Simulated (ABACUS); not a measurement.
System: ScTe, space group P6_3/mmc (No. 194).

Starting cell:
```
Te Sc
1.0
     4.12200    0.00000    0.00000
    -2.06100    3.56976    0.00000
     0.00000    0.00000    6.73500
Te Sc
2 2
Direct
  0.66667 0.33333 0.75000
  0.33333 0.66667 0.25000
  0.00000 0.00000 0.50000
  0.00000 0.00000 0.00000
```

How it was computed, with ABACUS 3.10.1: DFT in plane waves or numerical atomic orbitals with pseudopotentials, no spin polarisation; energies at scaled volumes of the given cell, shape and fractions fixed, counted from the fit's minimum, third-order Birch-Murnaghan fit. Level: PBE.

k mesh 8×8×4; occupations Fermi–Dirac; smearing width 0.05 eV; potentials PseudoDojo NC SR 0.4.1 PBE standard; wave cutoff 1361 eV; density cutoff 5442 eV; program settings basis DZP.

What does the calculation give for the energy and pressure against volume? The volume takes the values 23.29, 23.78, 24.28, 24.78, 25.27, 25.77, 26.26 Å³/atom.

A third-order Birch–Murnaghan fit gives V0 = 26.17 Å³/atom, B0 = 63.1 GPa and B′ = 4.3. The energy falls from 77.09 meV/atom at volume 23.29 Å³/atom to 0.06 meV/atom at 26.26 Å³/atom. The pressure falls from 9.50 GPa at volume 23.29 Å³/atom to −0.21 GPa at 26.26 Å³/atom, and changes sign near 26.18 Å³/atom.

| volume (Å³/atom) | energy (meV/atom) | pressure (GPa) |
| --- | --- | --- |
| 23.29 | 77.09 | 9.50 |
| 23.78 | 50.95 | 7.44 |
| 24.28 | 30.84 | 5.58 |
| 24.78 | 16.23 | 3.91 |
| 25.27 | 6.54 | 2.39 |
| 25.77 | 1.29 | 1.02 |
| 26.26 | 0.06 | −0.21 |

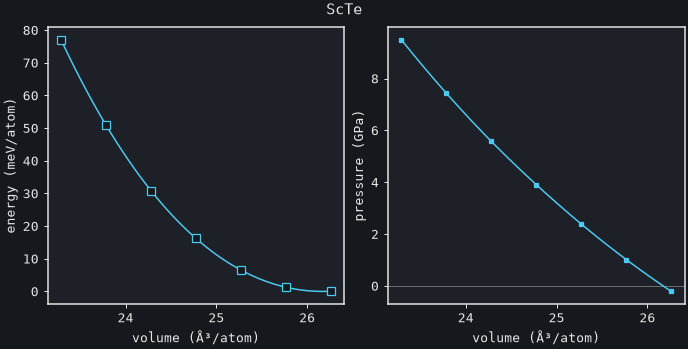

Caveats: the fit and the printed pressures may not fully agree, or the minimum may lie near the end of the range; home made orbitals; the atomic fractions, and in a volume scan the shape, are frozen while scaling, which makes layered, chain and framework solids too stiff.

Run times: 8 timed runs behind this (PBE equation of state; inputs of 4 atoms) needed 10 to 80 s of wall time each (median 11 s), on 4 MPI ranks of AMD EPYC 7B13 (Zen 3). Launch command: `OMP_NUM_THREADS=1 mpirun -np 4 abacus > log`. The hosts were shared with other jobs.
